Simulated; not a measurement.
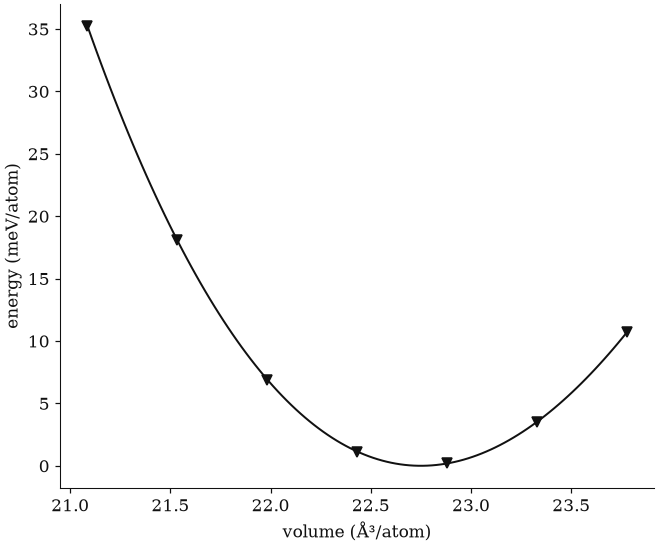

The picture above shows the energy against volume for SnS₂, space group P-3m1 (No. 164).

Cell as given: a = 3.639 Å, b = 3.639 Å, c = 5.868 Å, α = 90.00°, β = 90.00°, γ = 120.00°; 3 atoms.

Method: plane-wave DFT, no spin polarisation; energies at scaled volumes of the given cell, shape and fractions fixed, counted from the fit's minimum, third-order Birch-Murnaghan fit. Level: PBEsol.

```tsv
setting	value
k mesh	8×8×5
occupations	Fermi–Dirac
smearing width	0.05 eV
potentials	built-in PAW
wave cutoff	420 eV
density cutoff	1680 eV
```

This calculation gives: equilibrium volume 22.75 Å³/atom and bulk modulus 80.3 GPa.

Now the level changes from PBEsol to PBE. What happens?

The equilibrium volume rises from 22.75 to 23.65 Å³/atom (+4.0 %) and the bulk modulus falls from 80.3 to 71.9 GPa (−10 %).

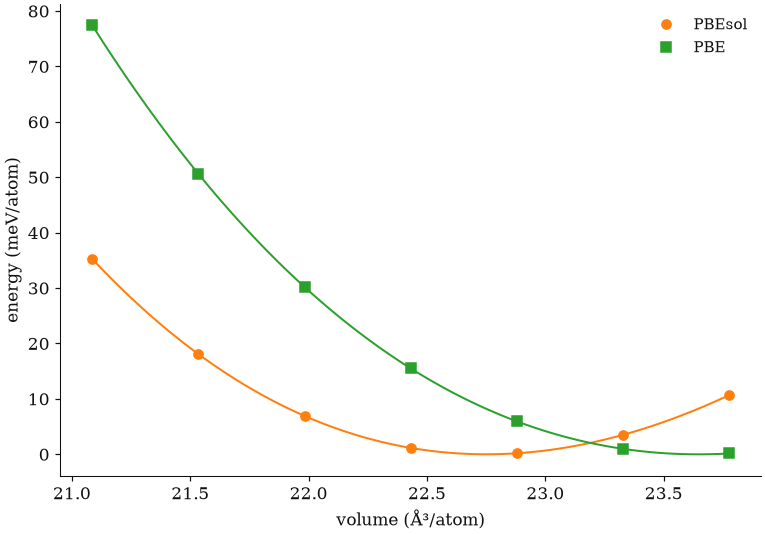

The two results together.

For both, limits of the calculation: the atomic fractions, and in a volume scan the shape, are frozen while scaling, which makes layered, chain and framework solids too stiff.

V0 and the bulk modulus come from third-order Birch–Murnaghan fits.

Wall time of the runs with 3 atoms in the input: PBE single point (7 runs), 1.8 to 2.7 s each; PBEsol single point (7 runs), 2.6 to 3.7 s each; PBE equation of state, 15 s; PBEsol equation of state, 21 s. They ran on one thread of Intel Xeon at 2.3 GHz. This isn't a like-for-like benchmark. The hosts were shared with other jobs. The program was a development build.
